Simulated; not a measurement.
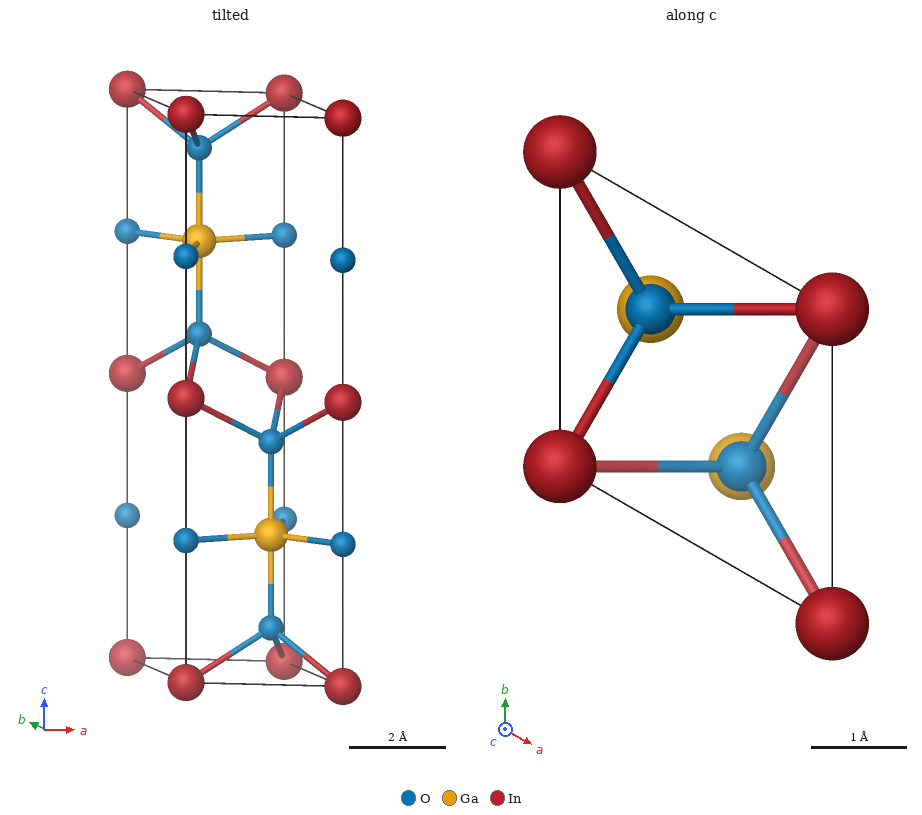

Ball-and-stick representation of a periodic structure, projected slightly off an axis and along the c axis. The conventional unit cell is outlined; an atom on or near a face, edge or corner is repeated at each equivalent position. Cell: a = 3.31 Å, b = 3.31 Å, c = 12.04 Å, α = 90.00°, β = 90.00°, γ = 120.00°.

The model is a structure as deposited in the Crystallography Open Database; its atoms and cell weren't optimised. The program was used for an electronic-structure calculation on it.

> Summary of the structure:

Its composition is InGaO3. The symmetry is that of P6_3/mmc (No. 194), on a primitive hexagonal lattice. There are 10 atoms in the cell: 2 In, 2 Ga, 6 O. The neighbours of Ga are five O in a trigonal bipyramidal arrangement at about 1.9 to 2.0 Å. Each In atom has six O in a distorted octahedral arrangement at about 2.2 Å around it. O takes two kinds of site: 4f with three In and one Ga in a distorted tetrahedral arrangement (about 2.2 Å to In, 2.0 Å to Ga); 2b with three Ga in a trigonal planar arrangement at about 1.9 Å. The bonds build a three-dimensional framework.

Calculation details: unnamed code, DFT, PAW plane waves, r2SCAN; a basis cut at 500 eV, k-points about 0.26 Å⁻¹ apart, Fermi-Dirac smearing of 0.013 eV, no spin polarisation.

> Metal or not?

A semiconductor at this level, with a gap of 2.30 eV on the k-mesh.

> What are the atomic charges by Bader's partition?

In +1.98 e; Ga +1.98 e; O -1.32 e.

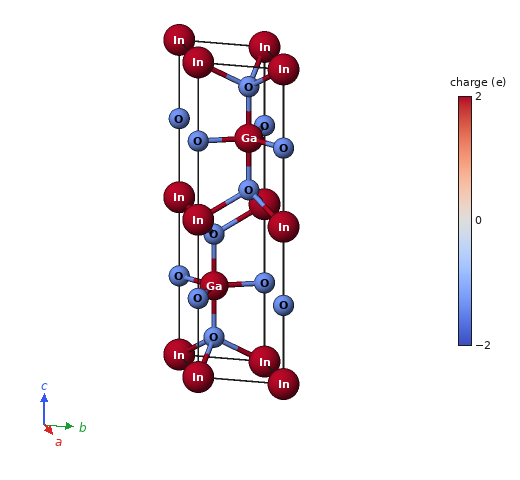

The atoms coloured by those charges. The run's cell of 10 atoms is drawn, so axes and origin can differ from the first picture.

> Has the structure come to rest?

No. The largest force is 0.44 eV/Å, on O. The pressure is 1.7 GPa, so the cell would expand.

Time and hardware: the run behind this (10 atoms in its input) took 3.3 min (wall time) on one thread (processor not recorded). The program was a development build.
